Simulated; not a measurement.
Single-point calculation, with input and output: Zr12O24F (part 2 of 3)

The same run, continued: Zr12O24F (slab, 37 atoms in the cell); DFT PBE+D3(BJ), scalar-relativistic, plane waves, PAW, spin-polarised; cutoff 420 eV, 3×3×1 k-mesh, Gaussian smearing of 0.05 eV, collinear spins. The structure derives from an entry of the Crystallography Open Database. It belongs to a series of runs on one base structure; here: the whole at its places in the relaxed adsorbed structure.

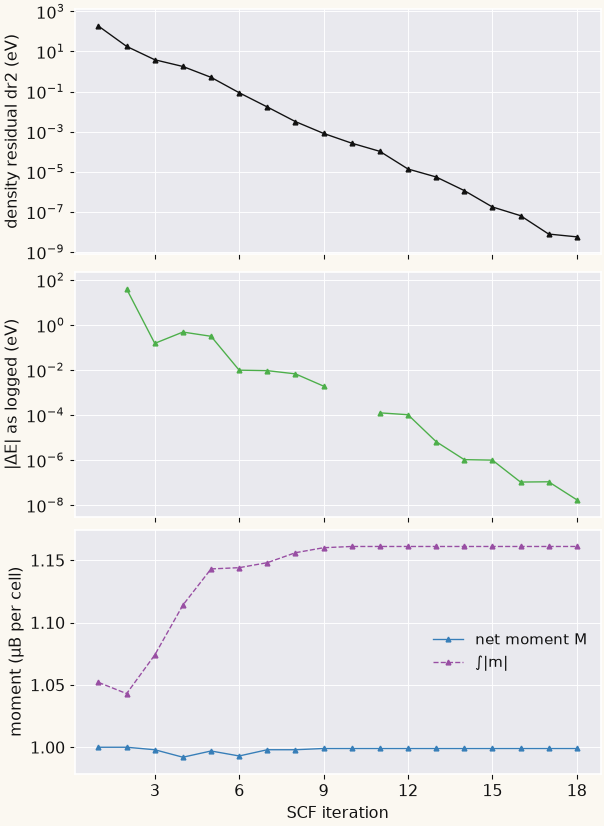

Fig. 1: Convergence of the self-consistent field: density residual dr2, size of the energy change and magnetic moment against the SCF iteration. The residual falls at every step. The net moment stays at 1.0 μB per cell.

```
this state was not tested for a lower state beside it, because the mixer in use, unlike msr1, does not test its closes by its own steps (another_mixer; see scf.mixing.algorithm and scf.lower_state_search)
SCF converged after 18 iterations
Magnetization: 0.9990 μB (147.9995 up, 147.0005 down)
Absolute magnetization: 1.1609 μB (∫|ρ↑−ρ↓|, with the PAW one-centre terms)
Spin contamination: 0.0022 ħ² per cell (⟨S²⟩ above its minimum at these occupations)
Per-site moments (μB) at R_I (Å): [(0.009631294243839605, 0.9087292449908221), (0.01001707646177938, 0.9087292449917089), (0.008359239758510629, 0.9087292449917088), (0.010017076461779427, 0.9087292449917089), (-0.00029841710257606167, 0.9087292448696579), (-0.0008183275339699389, 0.9087292448696584), (-0.0008381508688585394, 0.9087292449917088), (-0.0008183275339698698, 0.9087292448696584), (0.010121601275274136, 0.9087292448696579), (0.024323467031372618, 0.8909667138647093), (0.010121601275274197, 0.9087292448696581), (0.010026029224215643, 0.908729245111986), (0.017879267758212077, 0.9031477129890825), (0.017840309984659533, 0.9025957596328699), (0.01787926775821216, 0.9031477129890824), (0.02342095220385351, 0.9087292450566267), (-0.0024159091304296783, 0.8761610382557156), (-0.0011408708406517388, 0.8552577778207548), (-0.0024159091304297403, 0.8761610382557158), (-0.0027441022691607293, 0.8776454127079479), (0.12524569957021586, 0.8761610382557156), (0.016032371745657806, 0.878593314638241), (0.01136942096686666, 0.8766822963900517), (0.01603237174565782, 0.878593314638241), (0.08180614158783846, 0.9021256993849468), (0.0636667691454817, 0.9060919421185858), (0.07047806536672004, 0.8552577778207548), (0.06366676914548171, 0.9060919421185858), (-0.0038070695105775847, 0.7881360069201553), (-0.004628887740091052, 0.8746096234133621), (-0.0051624092087901585, 0.8766822963900517), (-0.0046288877400910595, 0.874609623413362), (0.13050239843209394, 0.8799369798163827), (0.0332192524049615, 0.9065230057910841), (0.13050239843209435, 0.8799369798163827), (0.07101047120103421, 0.874609623413362), (0.015994582228600358, 0.7881360069201553)]
Free energy (F): -64695.417870 eV
Harris-Foulkes:  -64695.417870 eV  (|F-HF|=2.58e-9)
Internal energy: -64695.405027 eV  (E = F + TS)
E sigma→0 (E₀):  -64695.411449 eV
Entropy (-TS):   -0.012842 eV (-0.347 meV/atom)
Fermi energy:    -0.352068 eV
Dipole field:    D = -0.060468 V/Å  (p = -0.379671 e·Å, saw-weighted, corrected)
Work function:   Φ+ = 7.8125 eV   Φ− = 6.2800 eV
Levels:          The Fermi level and band energies are counted from a zero that moves with the ramp; work functions are not
--- Per-component energies (eV) ---
  E_band       = -4310.960199
  E_kinetic    = 8415.683333
  E_local      = -324234.866869  (includes V_loc(G=0)·N_el)
  E_nonlocal   = 2129.582120
  E_hartree    = 157963.706877
  E_xc         = -3809.264508
  E_vxc        = -4676.783813  (∫ρ·V_xc dr)
  E_paw        = -39422.426056  (= ΣΔE_a)
  E_vpaw       = -1860.635352  (= ΣTr[D̂ρ^β])
  E_aug_tail   = 0.061546  (compensation charges beyond the density's cutoff)
  E_efield     = 0.011479  (sawtooth field / dipole correction)
  E_vefield    = -11.419276  (∫n·V_field dr)
  E_ewald      = 134269.314228
  E_disp       = -7.207177  (pairwise vdW)
  E_smearing   = -0.012842  (= −TS)
  E_closure    = 0.000000  (closes the sum)
  Σ components = -64695.417870   (vs F -64695.417870, Δ=0.00e0)
--- Forces (eV/Å), atoms counted from 1 ---
  atom   1  O     -0.00000000     0.09297213    -0.68552159
  atom   2  O      0.08587812    -0.04555986    -0.68760981
  atom   3  O     -0.00000000    -0.00733523    -0.69985992
  atom   4  O     -0.08587812    -0.04555986    -0.68760981
  atom   5  Zr     0.00000000    -0.01996807     1.27474343
  atom   6  Zr    -0.19550739    -0.09269614     0.85447675
  atom   7  Zr     0.00000000     0.20652438     0.85653207
  atom   8  Zr     0.19550739    -0.09269614     0.85447675
  atom   9  O      0.09390844     0.05850642     0.31487587
  atom  10  O     -0.00000000    -0.00441435    -0.03987208
  atom  11  O     -0.09390844     0.05850642     0.31487587
  atom  12  O      0.00000000    -0.11310996     0.30330447
  atom  13  O     -0.74873639     0.47954393    -0.34826975
  atom  14  O     -0.00000000    -0.90128124    -0.38950789
  atom  15  O      0.74873639     0.47954393    -0.34826975
  atom  16  O     -0.00000000    -0.04756591    -0.89028698
  atom  17  Zr    -0.00717978    -0.01318989     0.00409739
  atom  18  Zr     0.00000000     0.00370495    -0.00693745
  atom  19  Zr     0.00717978    -0.01318989     0.00409739
  atom  20  Zr     0.00000000     0.01089657     0.01044151
  atom  21  O     -0.00000000    -0.00326638     0.00786729
  atom  22  O     -0.00254260     0.00222860    -0.00471709
  atom  23  O     -0.00000000    -0.00339053    -0.00368542
  atom  24  O      0.00254260     0.00222860    -0.00471709
  atom  25  O     -0.00000000    -0.00415399    -0.01698608
  atom  26  O      0.00172576     0.00611402    -0.00616194
  atom  27  O      0.00000000    -0.00473948     0.01068602
  atom  28  O     -0.00172576     0.00611402    -0.00616194
  atom  29  Zr     0.00000000    -0.00166686    -0.00486676
  atom  30  Zr    -0.00911896    -0.00718077     0.00592603
  atom  31  Zr     0.00000000     0.01288605     0.01557855
  atom  32  Zr     0.00911896    -0.00718077     0.00592603
  atom  33  O      0.01470485    -0.00172661    -0.00553417
  atom  34  O     -0.00000000     0.00440470     0.00095815
  atom  35  O     -0.01470485    -0.00172661    -0.00553417
  atom  36  O     -0.00000000     0.00690683     0.00311551
  atom  37  F      0.00000000     0.00051782     0.00012442
  max |Σ_I F_I| component: 6.21e-6 eV/Å
--- Band table (eV; the first three rows and the last of 8) ---
  k-point 0 ↑: bands = ["-48.4934", "-48.4661", "-48.4661", "-48.4654", "-48.3829", "-48.3017", "-48.2793", "-48.2742", "-48.1902", "-48.1624", "-48.1518", "-48.0406", "-26.9439", "-26.9341", "-26.9316", "-26.8556", "-26.8250", "-26.8234", "-26.7909", "-26.6696", "-26.6127", "-26.5621", "-26.5620", "-26.5492", "-26.5459", "-26.5197", "-26.4594", "-26.4043", "-26.4043", "-26.3903", "-26.3837", "-26.3482", "-26.3475", "-26.3171", "-26.3155", "-26.3104", "-26.2706", "-26.2681", "-26.2680", "-26.2596",
      "-26.2559", "-26.2120", "-26.2096", "-26.1029", "-26.0672", "-26.0542", "-25.9704", "-25.9686", "-20.6508", "-18.2832", "-17.4865", "-17.4852", "-17.4796", "-17.3741", "-17.2838", "-16.9656", "-16.8894", "-16.8826", "-16.7973", "-16.7896", "-16.7859", "-16.6167", "-16.6090", "-16.5881", "-16.2200", "-15.9422", "-15.9327", "-15.9145", "-15.8868", "-15.8754", "-15.8554", "-15.7858", "-15.6841", "-5.8215", "-5.8044", "-5.7999", "-5.3663", "-5.3653", "-5.0023", "-4.7059",
      "-4.6925", "-4.6486", "-4.5958", "-4.5949", "-4.5187", "-4.3681", "-4.3676", "-4.3663", "-4.2783", "-4.2728", "-4.2390", "-4.2289", "-3.8498", "-3.8468", "-3.7843", "-3.7645", "-3.7645", "-3.7406", "-3.7198", "-3.2709", "-3.2599", "-3.1937", "-2.9676", "-2.7314", "-2.7198", "-2.5936", "-2.5566", "-2.5498", "-2.5403", "-2.4518", "-2.3439", "-2.3370", "-2.2892", "-2.2844", "-2.2829", "-2.0519", "-2.0086", "-2.0037", "-1.9316", "-1.9187",
      "-1.9135", "-1.8751", "-1.8201", "-1.8008", "-1.7403", "-1.7237", "-1.7171", "-1.7054", "-1.6293", "-1.6235", "-1.5936", "-1.4863", "-1.4734", "-1.4654", "-1.2228", "-1.2160", "-1.2114", "-1.0628", "-1.0574", "-1.0529", "-0.7888", "-0.7736", "-0.7711", "-0.7511", "-0.7330", "-0.5114", "-0.4569", "-0.4517", "3.2894", "3.2930", "3.4799", "3.4912", "3.6643", "3.6729", "3.6883", "3.6950", "3.6966", "3.8463", "3.8485", "3.8518",
      "3.9293", "3.9476", "3.9519", "4.0616", "4.0634", "4.1201", "4.2436", "4.2460", "4.4308", "4.4505", "4.4982", "4.5567", "4.5591", "4.7938", "4.7952", "4.8142", "5.2669", "5.2842", "5.3572", "5.7453", "5.8209", "5.8247", "5.8630", "6.0682", "6.0719"]
  k-point 1 ↑: bands = ["-48.4876", "-48.4726", "-48.4661", "-48.4636", "-48.3837", "-48.2966", "-48.2851", "-48.2742", "-48.1865", "-48.1656", "-48.1518", "-48.0411", "-26.8894", "-26.8646", "-26.8410", "-26.7790", "-26.7515", "-26.7337", "-26.7250", "-26.6500", "-26.6198", "-26.5939", "-26.5827", "-26.5458", "-26.4925", "-26.4920", "-26.4582", "-26.4484", "-26.4454", "-26.4353", "-26.4222", "-26.3891", "-26.3741", "-26.3717", "-26.3334", "-26.3290", "-26.3067", "-26.3004", "-26.2875", "-26.2642",
      "-26.2426", "-26.2392", "-26.2240", "-26.1560", "-26.1474", "-26.0527", "-26.0498", "-25.9867", "-20.6499", "-17.9792", "-17.4868", "-17.3024", "-17.2580", "-17.2200", "-17.1176", "-16.9552", "-16.9356", "-16.8716", "-16.8352", "-16.7646", "-16.7467", "-16.6744", "-16.5707", "-16.5436", "-16.3795", "-16.0570", "-16.0152", "-16.0147", "-16.0069", "-15.9958", "-15.9727", "-15.9077", "-15.8489", "-5.4648", "-5.4190", "-5.3527", "-5.1392", "-5.0562", "-4.9499", "-4.7976",
      "-4.7777", "-4.6677", "-4.6048", "-4.4774", "-4.4471", "-4.4242", "-4.3545", "-4.3187", "-4.2205", "-4.1792", "-4.0310", "-3.9962", "-3.9741", "-3.9417", "-3.8741", "-3.8003", "-3.6818", "-3.6451", "-3.5226", "-3.3958", "-3.3441", "-3.2723", "-3.1855", "-3.0985", "-3.0070", "-2.9400", "-2.9389", "-2.8534", "-2.7605", "-2.7230", "-2.6548", "-2.6318", "-2.5151", "-2.4372", "-2.3886", "-2.2811", "-2.2331", "-2.1733", "-2.1401", "-2.0507",
      "-2.0050", "-1.9183", "-1.8973", "-1.8352", "-1.8118", "-1.6299", "-1.6250", "-1.5260", "-1.5150", "-1.3624", "-1.3501", "-1.3297", "-1.2715", "-1.2585", "-1.1875", "-1.1679", "-1.1276", "-1.0803", "-1.0799", "-1.0008", "-0.8983", "-0.7950", "-0.7916", "-0.7437", "-0.6826", "-0.6085", "-0.5444", "-0.4783", "3.4619", "3.4894", "3.5519", "3.5916", "3.6833", "3.7428", "3.7457", "3.8362", "3.8409", "3.8949", "3.9603", "3.9665",
      "4.0347", "4.0770", "4.0883", "4.1557", "4.1629", "4.2224", "4.2452", "4.2995", "4.3296", "4.4228", "4.6811", "4.6900", "4.7286", "4.7809", "4.8303", "4.8383", "5.2999", "5.3018", "5.6788", "5.9041", "5.9442", "5.9773", "6.0281", "6.0473", "6.1551"]
```

The PBE+D3(BJ) single point behind this (37 atoms in its input) needed 30 s (wall time) on 8 threads of Intel Xeon Platinum 8559C (Emerald Rapids), with a peak memory of 6.6 GiB. Launch command: `dft run input.yaml --threads 8 --pin off --max-ram 20480MiB --backend cpu --events-out ev --progress --plain --runs-dir out`. The host was shared, and the program was a development build.
